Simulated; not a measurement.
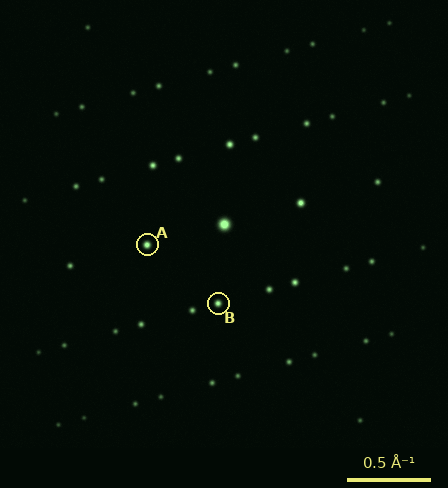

Simulated selected-area electron diffraction pattern (200 kV, kinematic approximation, thin crystal, B = 1 Å² for all atoms). Two individuals of a reflection twin are superposed (a geometric construction: whether this twin forms is not tested; the second individual is smaller and so fainter). Crystal: Co, space group Fm-3m (No. 225), a = 3.606 Å, zone axis [110]. Structure: the input geometry of an electronic-structure calculation (not necessarily at equilibrium).

In the first individual spot A is -1 1 -1 and spot B is -1 1 1.

Find the twin plane.

(1-11). The spot positions of the combined pattern are mirror-symmetric about the row through 1 -1 1 (d = 2.082 Å), which both individuals share, while a single individual has only symmetry 2mm without that mirror line. Friedel's law adds the mirror line at right angles, so a twin on (1-1-2) would give the same picture; the more widely spaced plane was used.

Which other reflections coincide?

Within the frame only the reflections of the common row coincide.

The run behind this (2 atoms in its input) took 13 s of wall time on 2 threads (processor not recorded). The program was a development build.
